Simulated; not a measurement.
## Electronic structure of Ti₃Al₅ in real space

```xyz
16
Lattice="3.8833 0.0000 0.0000 0.0000 3.8833 0.0000 0.0000 0.0000 16.8438" Properties=species:S:1:pos:R:3 pbc="T T T"
Ti    0.0000    0.0000    3.1014
Ti    0.0000    0.0000   11.3982
Ti    1.9416    1.9416    7.2499
Ti    1.9416    1.9416   15.5466
Ti    1.9416    1.9416    3.1014
Ti    1.9416    1.9416   11.3982
Al    0.0000    1.9416    1.0467
Al    0.0000    1.9416    9.3436
Al    0.0000    1.9416    5.1560
Al    0.0000    1.9416   13.4530
Al    1.9416    0.0000    1.0467
Al    1.9416    0.0000    9.3436
Al    1.9416    0.0000    5.1560
Al    1.9416    0.0000   13.4530
Al    0.0000    0.0000    7.2499
Al    0.0000    0.0000   15.5466
```

Space group P4mm; a cell that goes back to a database of computed crystals (as listed there, or changed since), not necessarily the ambient phase; not relaxed (largest force 0.7 eV/Å); computed without spin polarisation.

Computed with DFT PBEsol, scalar-relativistic, plane waves, PAW.

In a PAW calculation such maps are meaningful between the atoms, not at the nuclei.

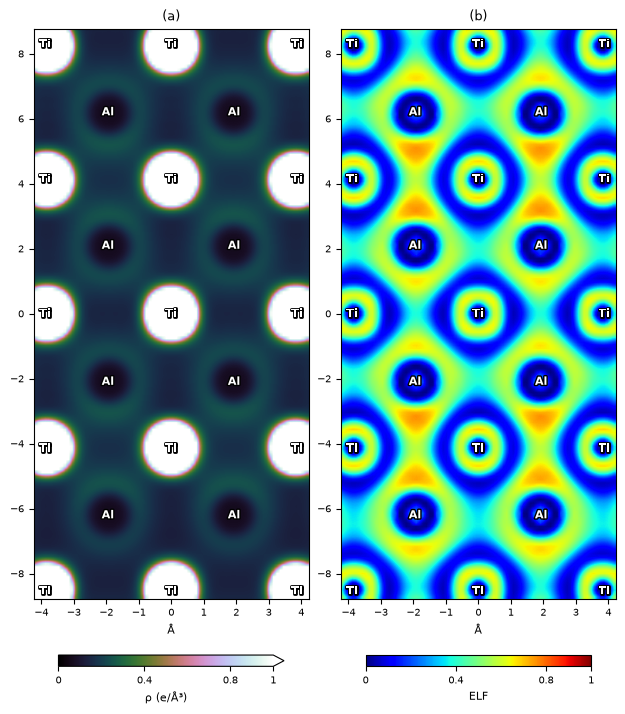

Figure 1. (a) valence electron density; (b) ELF on the (100) plane of the conventional cell.

Read the bonding off the picture.

The section cuts through Ti and Al sites.
Ti–Al (2.86 Å): ρ at the midpoint is about 0.2 e/Å³; the ELF is about 0.40 at the midpoint.
Ti–Al (3.04 Å): the density is about 0.16 e/Å³ at the midpoint; the ELF is about 0.40 at the midpoint.
Between the atoms the lowest density in this plane is 0.13 e/Å³.
The features right at Ti lie inside the PAW spheres, where the map follows smoothed inner orbitals and isn't to be read closely.

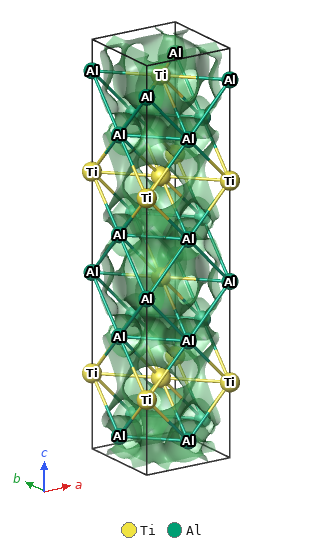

Figure 2. Isosurface of the ELF at 0.55 (green), seen at an oblique angle. Only the valence region is drawn (cores and ρ < 0.01 e/Å³ removed). Sticks mark near contacts.

Describe the localisation domains.

At this value the surface marks out one network that runs through the whole crystal, counted in one cell of 16 atoms. Regions shared between cells count once.


Ti–Ti (2.75 Å): the ELF is about 0.30 at the midpoint: no shared electron pair shows on this line. Ti–Al (2.75 Å): the ELF is about 0.35 at the midpoint.

Does the calculation give a band gap?

It is gapless in this calculation (a metal or semimetal).

Cost: the PBEsol single point behind this (16 atoms in its input) took 37 s of wall time on 2 threads of Arm Neoverse V2, with a peak memory of 0.81 GiB. Command: `dft run input.yaml --threads 2 --pin off --max-ram 5120MiB --backend cpu --events-out ev --progress --plain --runs-dir out`. The host was shared, and the program was a development build.
